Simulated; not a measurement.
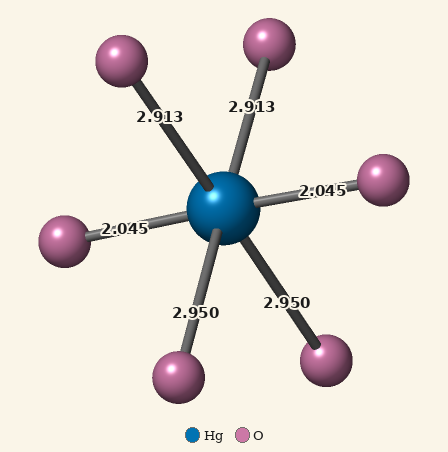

The surroundings of site Hg1 (at 0.232, 0.232, 0.500) in HgO (P3_121), with bond lengths in Å.

Origin of the cell: the geometry relaxed with DFT PBE+D3(BJ), scalar-relativistic, plane waves, PAW.

```yaml
crystal:
  lattice:
    - [3.65940, 0.00000, 0.00000]
    - [-1.82970, 3.16913, 0.00000]
    - [0.00000, 0.00000, 8.84377]
  atoms:
    - { symbol: Hg, position: [0.23166, 0.23166, 0.50000] }
    - { symbol: Hg, position: [0.00000, 0.76834, 0.16667] }
    - { symbol: Hg, position: [0.76834, 0.00000, 0.83333] }
    - { symbol: O, position: [0.55295, 0.55295, 0.00000] }
    - { symbol: O, position: [0.00000, 0.44705, 0.66667] }
    - { symbol: O, position: [0.44705, 0.00000, 0.33333] }
```

Bond valence s = exp((R0 − d)/b), R0 fitted to published crystal structures with b = 0.37 Å; R0 in Å: Hg2+–O 1.939.

Question: Calculate the bond-valence sum of Hg1 from the bonds drawn.

Answer: 2 × 0.751 + 2 × 0.072 + 2 × 0.065 = 1.78 v.u., against a formal valence of 2: underbonded (bonds long for this ion) by 0.22.

Question: And over the whole structure?

Answer:
```json
{"site": "Hg1", "x, y, z": "0.232, 0.232, 0.500", "formal valence": "+2", "bond-valence sum": "1.79", "difference": "-0.21"}
{"site": "O1", "x, y, z": "0.553, 0.553, 0.000", "formal valence": "−2", "bond-valence sum": "1.79", "difference": "-0.21"}
```

These sums include all anions within 5 Å. The global instability index (root mean square of the differences over all atoms) is 0.21 v.u.: above 0.2, which by the usual rule of thumb marks a strained structure. Cells relaxed with PBE tend to have slightly long bonds, which lowers the sums.

A run of the PBE+D3(BJ) cell relaxation behind this (6 atoms in its input) took 77 s of wall time on 4 threads of Arm Neoverse V1, with a peak memory of 0.56 GiB. The command was `dft run input.yaml --threads 4 --pin off --max-ram 9216MiB --backend cpu --events-out ev --progress --plain --runs-dir out`. The host was shared, so the time is rough. The program was a development build.
